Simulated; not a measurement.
**Al$_{3}$Ni$_{5}$: a changed input and its effect**

System: Al$_{3}$Ni$_{5}$ (Cmmm, 8 atoms in the cell).
Method of the first run: DFT PBE, scalar-relativistic, plane waves, PAW, no spin polarisation.

The structure derives from a Materials Project entry. Text and figures count atoms from 1; the logs count them from 0 in places.

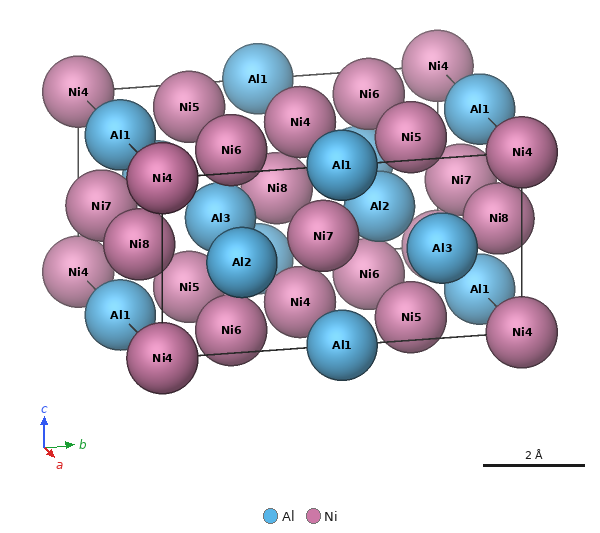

Fig. 1: The structure (spheres-only view of the cell 2 times as large as that of the calculation, set on its symmetry axes, seen slightly off an axis; atoms are numbered from 1 in the order of the input).

The input, the first run:
```yaml
crystal:
  lattice:
    - [3.2778494058, -3.7004715487, 0.0]
    - [3.2778494058, 3.7004715487, 0.0]
    - [0.0, 0.0, 3.72527337]
  atoms:
    - { symbol: Al, position: [0.5, 0.5, 0.0] }
    - { symbol: Al, position: [0.77873701, 0.22126299, 0.5] }
    - { symbol: Al, position: [0.22126299, 0.77873701, 0.5] }
    - { symbol: Ni, position: [0.0, 0.0, 0.0] }
    - { symbol: Ni, position: [0.0, 0.5, 0.0] }
    - { symbol: Ni, position: [0.5, 0.0, 0.0] }
    - { symbol: Ni, position: [0.27589205, 0.27589205, 0.5] }
    - { symbol: Ni, position: [0.72410795, 0.72410795, 0.5] }
basis:
  ecutwfc: 500
  fft_grid_basis: typed
kpoints:
  mp_grid: { grid: [8, 8, 10] }
hamiltonian:
  xc: pbe
scf:
  occupations: { method: gaussian, width: 0.05 }
output:
  forces: true
  stress: true
  eigenvalues: true
  bader: true
  write_density: true
  volumetric_format: npy
  elf: true
```

Launched with:
```bash
dft run input.yaml --threads 2 --pin off --max-ram 4096MiB --backend cpu --events-out ev --progress --plain --runs-dir out
```

Hardware: 2 threads of Intel Xeon @ 2.50GHz (Skylake/Cascade Lake), 32 GiB of memory available, shared host.

Output, shortened to warnings, some set-up lines, iterations and results (the first run):
```
Basis set: ecut = 500 eV, 2291 PW (Γ), exchange–correlation on 80×80×60 points (8 copies of the dense FFT grid, shifted against one another)
Symmetry: 8 space group operations
k-points: 126 of 640
Initial density: superposition of atomic densities (neutral atoms: chi_scale 0, normalization atom), corrected by the library's trained network
[...]
SCF iter   1: F=—  HF=-30815.556316 eV  |F-HF|=—  |Δ(HF+E_count)|=         —  Δρ=1.04e-2  dr2=7.90e-2  ethr=1.77e-3  ⟨swp⟩=6.1  Hψ=28842  notcnv=0  defer=45
SCF iter   2: F=—  HF=-30815.547987 eV  |F-HF|=—  |Δ(HF+E_count)|=   8.33e-3  Δρ=3.45e-3  dr2=1.10e-2  ethr=7.98e-5  ⟨swp⟩=2.0  Hψ=15769  notcnv=0  defer=466
SCF iter   3: F=—  HF=-30815.547185 eV  |F-HF|=—  |Δ(HF+E_count)|=   8.02e-4  Δρ=8.28e-4  dr2=9.54e-4  ethr=1.11e-5  ⟨swp⟩=1.0  Hψ=7084  notcnv=0  defer=466
SCF iter   4: F=—  HF=-30815.547132 eV  |F-HF|=—  |Δ(HF+E_count)|=   5.33e-5  Δρ=2.52e-4  dr2=3.84e-5  ethr=9.64e-7  ⟨swp⟩=2.3  Hψ=11867  notcnv=0  defer=466
SCF iter   5: F=—  HF=-30815.547052 eV  |F-HF|=—  |Δ(HF+E_count)|=   8.02e-5  Δρ=1.49e-4  dr2=1.62e-5  ethr=3.88e-8  ⟨swp⟩=2.0  Hψ=12477  notcnv=0  defer=466
SCF iter   6: F=—  HF=-30815.547049 eV  |F-HF|=—  |Δ(HF+E_count)|=   2.81e-6  Δρ=4.69e-5  dr2=1.98e-6  ethr=1.64e-8  ⟨swp⟩=2.0  Hψ=9945  notcnv=0  defer=466
SCF iter   7: F=—  HF=-30815.547049 eV  |F-HF|=—  |Δ(HF+E_count)|=   1.29e-7  Δρ=1.29e-5  dr2=1.60e-7  ethr=2.00e-9  ⟨swp⟩=2.2  Hψ=11014  notcnv=0  defer=466
SCF iter   8: F=-30815.547049 eV  HF=-30815.547049 eV  |F-HF|=7.25e-9  |Δ(HF+E_count)|=   2.74e-8  Δρ=4.03e-6  dr2=1.24e-8  ethr=1.01e-10  ⟨swp⟩=9.2  Hψ=35482  notcnv=0
SCF 1 converged in 8 iterations: F = -30815.547049 eV  dr2 = 1.24e-8
SCF converged after 8 iterations
Free energy (F): -30815.547049 eV
Harris-Foulkes:  -30815.547049 eV  (|F-HF|=7.25e-9)
Internal energy: -30815.540457 eV  (E = F + TS)
E sigma→0 (E₀):  -30815.543753 eV
Entropy (-TS):   -0.006591 eV (-0.824 meV/atom)
Fermi energy:    15.497703 eV
--- Per-component energies (eV) ---
  E_band       = -1583.075672
  E_kinetic    = 1503.696213
  E_local      = -21181.692727  (includes V_loc(G=0)·N_el)
  E_nonlocal   = 3214.901981
  E_hartree    = 9090.770102
  E_xc         = -551.191259
  E_vxc        = -644.187186  (∫ρ·V_xc dr)
  E_paw        = -9561.380596  (= ΣΔE_a)
  E_vpaw       = -2657.331294  (= ΣTr[D̂ρ^β])
  E_aug_tail   = 0.001170  (compensation charges beyond the density's cutoff)
  E_ewald      = -13330.645342
  E_smearing   = -0.006591  (= −TS)
  E_closure    = -0.000000  (closes the sum)
  Σ components = -30815.547049   (vs F -30815.547049, Δ=0.00e0)
--- Forces (eV/Å), atoms counted from 1 ---
  atom   1  Al     0.00000000     0.00000000     0.00000000
  atom   2  Al    -0.00000000     0.00937815    -0.00000000
  atom   3  Al     0.00000000    -0.00937815     0.00000000
  atom   4  Ni     0.00000000    -0.00000000     0.00000000
  atom   5  Ni    -0.00000000     0.00000000    -0.00000000
  atom   6  Ni     0.00000000    -0.00000000     0.00000000
  atom   7  Ni     0.04282786    -0.00000000     0.00000000
  atom   8  Ni    -0.04282786     0.00000000    -0.00000000
  max |Σ_I F_I| component: 6.94e-18 eV/Å
--- Stress (GPa, compression-positive) ---
        7.175093       0.000000      -0.000000
        0.000000       6.665121       0.000000
       -0.000000       0.000000       6.714047
  P = ⅓ Tr σ = 6.8514 GPa (68.514 kbar)
--- Bader charges: 8 sites ---
  site symbol  charge [e]  shift [e]
     0     Al      1.8234     0.0000
     1     Al      1.8457     0.0007
     2     Al      1.8457     0.0007
     3     Ni     -0.6871     0.0004
     4     Ni     -1.0813     0.0004
     5     Ni     -1.0813     0.0004
     6     Ni     -1.3326     0.0002
     7     Ni     -1.3326     0.0002
  estimated error of the sums over rays = 8.2e-4 e
```

The second run used a changed input.

The two runs side by side:

| quantity | the first run | the second run |
| --- | --- | --- |
| outcome | converged | converged |
| free energy per atom (eV) | −3851.9434 | −3856.5193 |
| energy per atom, smearing taken to zero (eV) | −3851.9430 | −3856.5189 |
| gap on the mesh (eV) | 0.00 | 0.00 |
| pressure (GPa) | 6.85 | 0.67 |
| largest force (eV/Å) | 0.043 | 0.021 |
| SCF iterations | 8 | 13 |
| irreducible k-points | 126 | 126 |
| plane waves at Γ | 2291 | 2291 |
| wall time (shared host) | 1.7 min | 2.1 min |

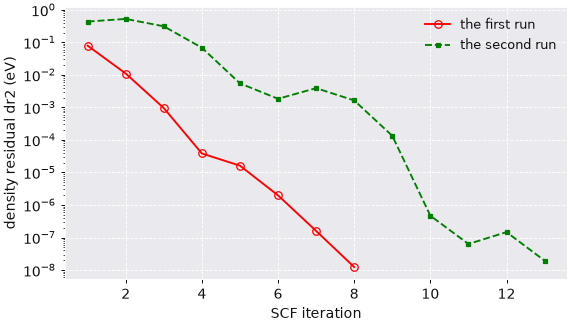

Fig. 2: Convergence of the two runs: density residual dr2 against the SCF iteration. The first run takes 8 iterations in all, and the second run takes 13.

Which change of the input explains these differences?

The change (lines with − go, lines with + come):
```diff
-  xc: pbe
+  xc: r2scan
-  elf: true
```

The total energies belong to different methods, so their difference says nothing on which is more stable or more accurate. The pressure goes from 6.85 to 0.67 GPa. The largest force goes from 0.043 to 0.021 eV/Å. The functional changes from PBE to r2SCAN. The SCF takes 13 iterations against 8.

Output, shortened to warnings, some set-up lines, iterations and results (the second run):
```
Basis set: ecut = 500 eV, 2291 PW (Γ), exchange–correlation on 160×160×120 points (64 copies of the dense FFT grid, shifted against one another)
Symmetry: 8 space group operations
k-points: 126 of 640
Initial density: superposition of atomic densities (neutral atoms: chi_scale 0, normalization atom), corrected by the library's trained network
[...]
SCF iter   1: F=—  HF=-30851.887230 eV  |F-HF|=—  |Δ(HF+E_count)|=         —  Δρ=2.44e-2  dr2=4.35e-1  dr2_τ=2.49e-1  ethr=1.77e-3  ⟨swp⟩=5.8  Hψ=29405  notcnv=0  defer=59
SCF iter   2: F=—  HF=-30852.202469 eV  |F-HF|=—  |Δ(HF+E_count)|=   3.15e-1  Δρ=2.85e-2  dr2=5.25e-1  dr2_τ=4.25e-3  ethr=4.39e-4  ⟨swp⟩=3.1  Hψ=15739  notcnv=0  defer=490
SCF iter   3: F=—  HF=-30852.178649 eV  |F-HF|=—  |Δ(HF+E_count)|=   2.38e-2  Δρ=2.04e-2  dr2=3.11e-1  dr2_τ=1.23e-3  ethr=4.39e-4  ⟨swp⟩=3.0  Hψ=11272  notcnv=0  defer=490
SCF iter   4: F=—  HF=-30852.161391 eV  |F-HF|=—  |Δ(HF+E_count)|=   1.73e-2  Δρ=9.19e-3  dr2=6.83e-2  dr2_τ=3.34e-4  ethr=3.14e-4  ⟨swp⟩=2.1  Hψ=9424  notcnv=0  defer=504
SCF iter   5: F=—  HF=-30852.154570 eV  |F-HF|=—  |Δ(HF+E_count)|=   6.82e-3  Δρ=2.73e-3  dr2=5.48e-3  dr2_τ=4.71e-5  ethr=6.90e-5  ⟨swp⟩=2.1  Hψ=8844  notcnv=0  defer=505
SCF iter   6: F=—  HF=-30852.154288 eV  |F-HF|=—  |Δ(HF+E_count)|=   2.82e-4  Δρ=1.90e-3  dr2=1.84e-3  dr2_τ=1.77e-5  ethr=5.53e-6  ⟨swp⟩=2.2  Hψ=11394  notcnv=0  defer=505
SCF iter   7: F=—  HF=-30852.154832 eV  |F-HF|=—  |Δ(HF+E_count)|=   5.44e-4  Δρ=2.38e-3  dr2=3.91e-3  dr2_τ=1.13e-5  ethr=1.85e-6  ⟨swp⟩=2.0  Hψ=13709  notcnv=0  defer=505
SCF iter   8: F=—  HF=-30852.154639 eV  |F-HF|=—  |Δ(HF+E_count)|=   1.93e-4  Δρ=1.55e-3  dr2=1.64e-3  dr2_τ=1.21e-5  ethr=1.85e-6  ⟨swp⟩=1.0  Hψ=7055  notcnv=0  defer=505
SCF iter   9: F=—  HF=-30852.154516 eV  |F-HF|=—  |Δ(HF+E_count)|=   1.23e-4  Δρ=4.60e-4  dr2=1.34e-4  dr2_τ=1.16e-6  ethr=1.65e-6  ⟨swp⟩=1.0  Hψ=7065  notcnv=0  defer=505
SCF iter  10: F=—  HF=-30852.154512 eV  |F-HF|=—  |Δ(HF+E_count)|=   4.16e-6  Δρ=3.02e-5  dr2=4.70e-7  dr2_τ=2.52e-8  ethr=1.35e-7  ⟨swp⟩=2.2  Hψ=9717  notcnv=0  defer=505
SCF iter  11: F=—  HF=-30852.154513 eV  |F-HF|=—  |Δ(HF+E_count)|=   1.26e-6  Δρ=8.67e-6  dr2=6.34e-8  dr2_τ=7.27e-10  ethr=1.01e-10  ⟨swp⟩=9.7  Hψ=43596  notcnv=0
SCF iter  12: F=—  HF=-30852.154513 eV  |F-HF|=—  |Δ(HF+E_count)|=   9.09e-9  Δρ=1.56e-5  dr2=1.47e-7  dr2_τ=5.94e-10  ethr=6.40e-11  ⟨swp⟩=2.0  Hψ=10769  notcnv=0  recentre
SCF iter  13: F=-30852.154513 eV  HF=-30852.154513 eV  |F-HF|=1.57e-8  |Δ(HF+E_count)|=   1.23e-8  Δρ=5.38e-6  dr2=1.95e-8  dr2_τ=1.01e-10  ethr=6.40e-11  ⟨swp⟩=3.0  Hψ=29512 …
SCF 1 converged in 13 iterations: F = -30852.154513 eV  dr2 = 1.95e-8
SCF converged after 13 iterations
Free energy (F): -30852.154513 eV
Harris-Foulkes:  -30852.154513 eV  (|F-HF|=1.57e-8)
Internal energy: -30852.148363 eV  (E = F + TS)
E sigma→0 (E₀):  -30852.151438 eV
Entropy (-TS):   -0.006150 eV (-0.769 meV/atom)
Fermi energy:    15.325520 eV
--- Per-component energies (eV) ---
  E_band       = -1709.464431
  E_kinetic    = 1502.666885
  E_local      = -21219.418008  (includes V_loc(G=0)·N_el)
  E_nonlocal   = 3236.136095
  E_hartree    = 9122.739330
  E_xc         = -511.004202
  E_vxc        = -690.341054  (∫ρ·V_xc dr)
  E_paw        = -9650.943627  (= ΣΔE_a)
  E_vpaw       = -2833.073604  (= ΣTr[D̂ρ^β])
  E_aug_tail   = 0.001173  (compensation charges beyond the density's cutoff)
  E_vtau       = 49.078141  (kinetic-family band-sum trace: ∫τ·v_τ [+ j·A + Jᵃ·Aᵃ] dr)
  E_ewald      = -13330.645342
  E_core_change = -1.680667  (= ΣΔE_core)
  E_smearing   = -0.006150  (= −TS)
  E_closure    = 0.000000  (closes the sum)
  Σ components = -30852.154513   (vs F -30852.154513, Δ=0.00e0)
--- Forces (eV/Å), atoms counted from 1 ---
  atom   1  Al     0.00000000     0.00000000     0.00000000
  atom   2  Al    -0.00000000    -0.00887617    -0.00000000
  atom   3  Al     0.00000000     0.00887617     0.00000000
  atom   4  Ni    -0.00000000    -0.00000000     0.00000000
  atom   5  Ni    -0.00000000     0.00000000     0.00000000
  atom   6  Ni    -0.00000000    -0.00000000     0.00000000
  atom   7  Ni     0.02141962    -0.00000000     0.00000000
  atom   8  Ni    -0.02141962     0.00000000    -0.00000000
  max |Σ_I F_I| component: 1.97e-31 eV/Å
--- Stress (GPa, compression-positive) ---
        0.885721       0.000000       0.000000
        0.000000       0.413849       0.000000
        0.000000       0.000000       0.703310
  P = ⅓ Tr σ = 0.6676 GPa (6.676 kbar)
--- Bader charges: 8 sites ---
  site symbol  charge [e]  shift [e]
     0     Al      1.9442     0.0011
     1     Al      1.9764     0.0013
     2     Al      1.9765     0.0013
     3     Ni     -0.7319     0.0005
     4     Ni     -1.1436     0.0008
     5     Ni     -1.1436     0.0008
     6     Ni     -1.4390     0.0008
     7     Ni     -1.4390     0.0008
  estimated error of the sums over rays = 9.4e-4 e
```

For both runs: The run has no spin polarisation, so a magnetic state may lie lower. For the first run: The cell is under a pressure of 6.9 GPa at this level, so it is not at its volume of zero pressure.
